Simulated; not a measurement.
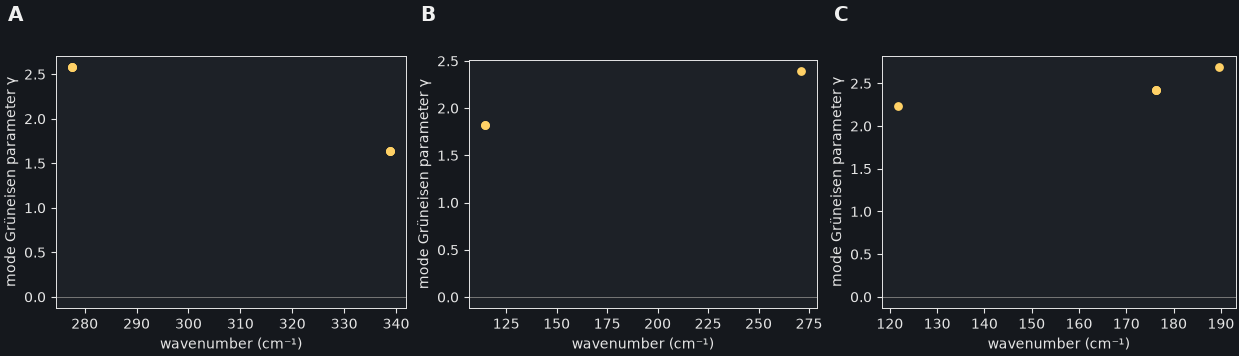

Each panel shows the mode Grüneisen parameters against frequency for one of these solids: Ag, Im-3m (No. 229), 16.1 Å³/atom; CaF₂, Fm-3m (No. 225), 12.6 Å³/atom; Cu, P6_3/mmc (No. 194), 10.9 Å³/atom.

Method: mode Grüneisen parameters, minus d ln(frequency) over d ln(volume), from cells at 0.98 and 1.02 times the rest volume with shape and atoms relaxed, modes matched by rank; plane waves with PAW datasets, Γ-centred k mesh. Level: LDA, no spin polarisation.

Which panel belongs to which solid?

Answer. A is CaF₂ (modes from 277.5 to 338.9 cm⁻¹); B is Cu (modes from 114.3 to 271.0 cm⁻¹); C is Ag (modes from 121.7 to 189.7 cm⁻¹).

For Ag, limits of the calculation: levels loosely converged; metal sensitive to the k mesh; vibrations at or below zero.

For Cu, limits of the calculation: metal sensitive to the k mesh.

Cost: 18 timed runs behind this took 0.94 s to 1.7 min of wall time each (median 17 s), on one thread of various AMD EPYC, Arm Neoverse and Intel Xeon processors. The hosts were shared with other jobs. The program was a development build.
